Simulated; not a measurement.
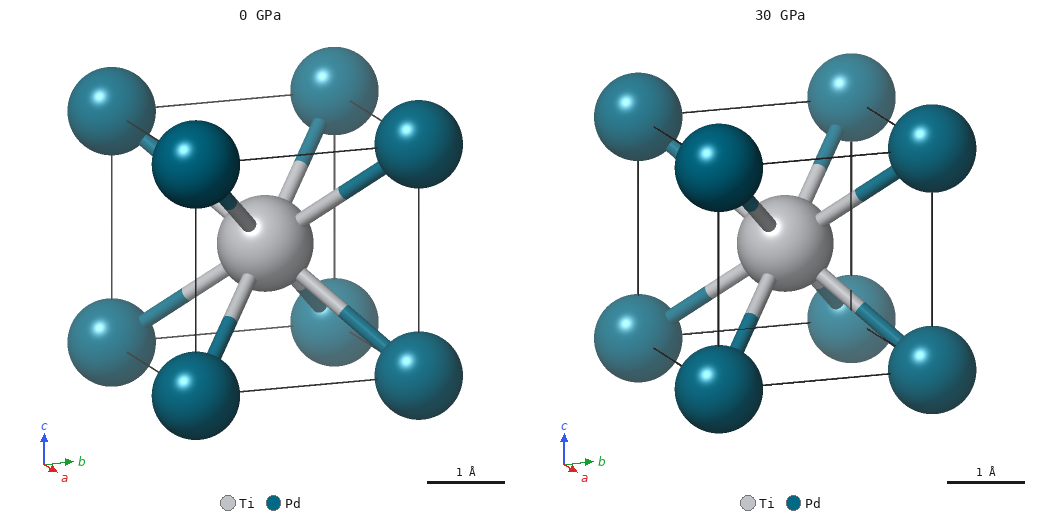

TiPd, caesium chloride (CsCl, B2) type, space group Pm-3m (No. 221), relaxed (cell and atoms) under a series of hydrostatic pressures; the conventional cell is drawn at the lowest and the highest, to one scale (sticks follow a distance rule). The start was a structure as deposited in the Crystallography Open Database.

Alike in all runs: unnamed code; functional PBEsol; potentials built-in PAW; cutoff 420 eV; k mesh 8 × 8 × 8 on the run's cell of 2 atoms; occupations fermi-dirac, width 0.05 eV; no spin polarisation; no spin-orbit coupling.

| pressure (GPa) | volume (Å³/atom) | a (Å) |
| --- | --- | --- |
| 0.0 | 15.378 | 3.133 |
| 2.0 | 15.203 | 3.121 |
| 5.0 | 14.959 | 3.104 |
| 10.0 | 14.594 | 3.079 |
| 20.0 | ? | ? |
| 30.0 | 13.482 | 2.999 |

Fit a third-order Birch-Murnaghan equation to the rows given and use it to fill in the volume that is left out.

Answer. The fit gives V0 = 15.38 Å³/atom, B0 = 171 GPa and B0′ = 4.4, which puts the volume at 20.0 GPa at 13.98 Å³/atom. The run gave volume 13.983 Å³/atom; a 3.035 Å.

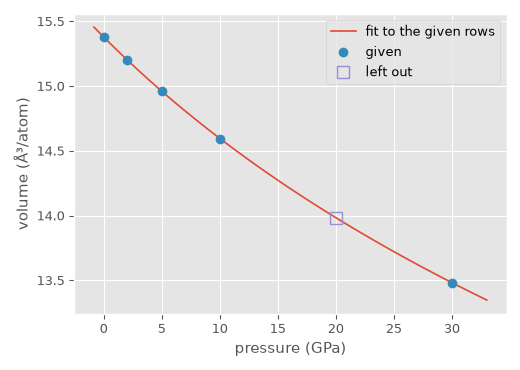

Volume against pressure, with the fit. The structure was kept in its own symmetry, so a change to another phase within this range wouldn't be seen.

Caveat: the plane-wave basis is chosen anew once the cell has moved, so the energies of steps on either side of that aren't comparable.

Time and hardware: 6 timed runs behind this (PBEsol cell relaxation; inputs of 2 atoms) took 4.2 to 6.3 s of wall time each (median 4.6 s), on 2 threads of AMD EPYC 7R13 (Zen 3). Launch command: `dft run input.yaml --threads 2 --pin off --max-ram 5632MiB --backend cpu --events-out ev --progress --plain --runs-dir out`. The hosts were shared with other jobs. The program was a development build.
